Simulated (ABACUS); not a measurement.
**Ti2O: 7 runs along one coordinate**

System: Ti2O (P-3m1, 3 atoms in the cell).
Method: Kohn-Sham DFT of a periodic cell, PBE, PseudoDojo NC SR 0.4.1 PBE standard, no spin polarisation (ABACUS 3.10.1).

The 7 runs differ only in the geometry, by an even scaling of the cell at fixed fractional positions. The structure derives from an entry of the Crystallography Open Database.

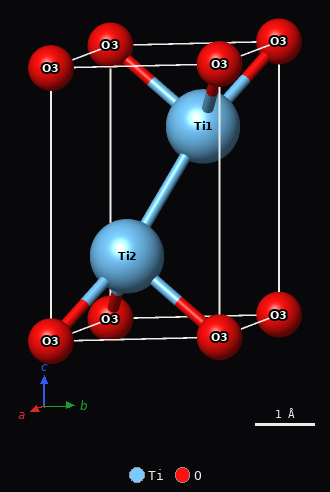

Figure 1. The structure of run 4 (ball-and-stick view of the cell of the calculation, seen slightly off an axis; atoms are numbered from 1 in the order of the input).

## Input file of run 4
```
INPUT_PARAMETERS
suffix              Ti2O
calculation         scf
basis_type          pw
pseudo_dir          ./
symmetry            1
dft_functional      pbe
ecutwfc             84
pseudo_rcut         10
nspin               1
nbands              19
ks_solver           dav
smearing_method     fd
smearing_sigma      0.00367493
scf_thr             1e-08
scf_nmax            100
mixing_type         broyden
mixing_beta         0.7
cal_force           1
cal_stress          1
kpar                4
```

## File STRU of run 4
```
ATOMIC_SPECIES
Ti 47.8670 Ti.upf
O 15.9990 O.upf

LATTICE_CONSTANT
1.8897261246

LATTICE_VECTORS
2.9194000000 0.0000000000 0.0000000000
-1.4597000000 2.5282745638 0.0000000000
0.0000000000 0.0000000000 4.7130000000

ATOMIC_POSITIONS
Direct

Ti
0.0
2
0.3333333333 0.6666666667 0.7212600000 1 1 1
0.6666666667 0.3333333333 0.2787400000 1 1 1

O
0.0
1
0.0000000000 0.0000000000 0.0000000000 1 1 1
```

## File KPT of run 4
```
K_POINTS
0
Gamma
10 10 6 0 0 0
```

Command:
```bash
OMP_NUM_THREADS=1 mpirun -np 4 abacus > log
```

Run 2 differs from it as follows:
```diff
-2.9194000000 0.0000000000 0.0000000000
--1.4597000000 2.5282745638 0.0000000000
-0.0000000000 0.0000000000 4.7130000000
+2.8799438119 0.0000000000 0.0000000000
+-1.4399719060 2.4941045026 0.0000000000
+0.0000000000 0.0000000000 4.6493030025
```

## Results, with one run withheld

| run | volume per atom (Å³) | free energy per atom, from the lowest run given (meV) | pressure (GPa) |
| --- | --- | --- | --- |
| 1 | 10.900 | 108.04 | 27.79 |
| 2 | 11.132 | ? | ? |
| 3 | 11.364 | 44.29 | 16.55 |
| 4 | 11.596 | 23.83 | 11.71 |
| 5 | 11.828 | 10.04 | 7.33 |
| 6 | 12.059 | 2.29 | 3.37 |
| 7 | 12.291 | 0.00 | −0.23 |

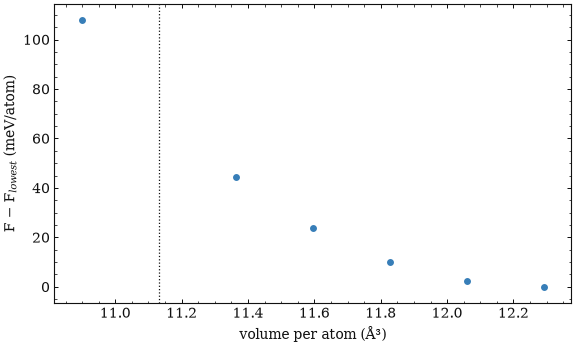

Figure 2. Free energy per atom of the runs given; the dotted line marks run 2.

What should run 2 give?

A cubic polynomial in V^(−2/3) (the Birch–Murnaghan form), fitted to the 6 runs given, misses them by at most 0.01 meV per atom. With x = V^(−2/3) − 0.19450 Å⁻², it reads F = 19.524 + 5916.4 x + 4.489e+05 x² + 1.3837e+05 x³ (meV per atom). At run 2 it gives 72.10 meV per atom, and the run itself gives 72.10. The slope of the fit gives a pressure −dF/dV of 21.92 GPa there, and the run prints 21.89 GPa. The fit has its minimum at 12.278 Å³ per atom, where V d²F/dV² gives 183 GPa. Cell shape and fractional positions are held, so this is the stiffness under even scaling; the relaxed bulk modulus wasn't computed.

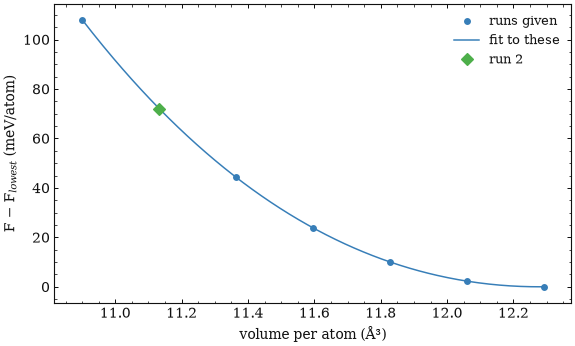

Figure 3. The fit and the withheld run.

## Some lines of the output (run 2)
```
[...]
 E_Fermi        1.2809583243         17.4283321104
 E_Fermi        1.2084194545         16.4413901552
 E_Fermi        1.2456802141         16.9483487983
 E_Fermi        1.2453896798         16.9443958754
 E_Fermi        1.2419326500         16.8973605718
 E_Fermi        1.2423379774         16.9028753348
 E_Fermi        1.2424089355         16.9038407696
 E_Fermi        1.2424342736         16.9041855118
 E_KS(sigma->0) -270.7151238792      -3683.2682195326
 E_Fermi        1.2424404603         16.9042696858
 final etot is -3683.2717108 eV
 EFERMI = 16.904269686 eV
 TOTAL-PRESSURE: 218.874735 KBAR
 !FINAL_ETOT_IS -3683.2717108183046548 eV
```

Cost: 7 timed runs behind this (PBE equation of state; inputs of 3 atoms) needed 4.5 to 10 s of wall time each (median 10 s), on 4 MPI ranks of AMD EPYC 9R45 (Zen 5). The hosts were shared with other jobs, which can slow a run.
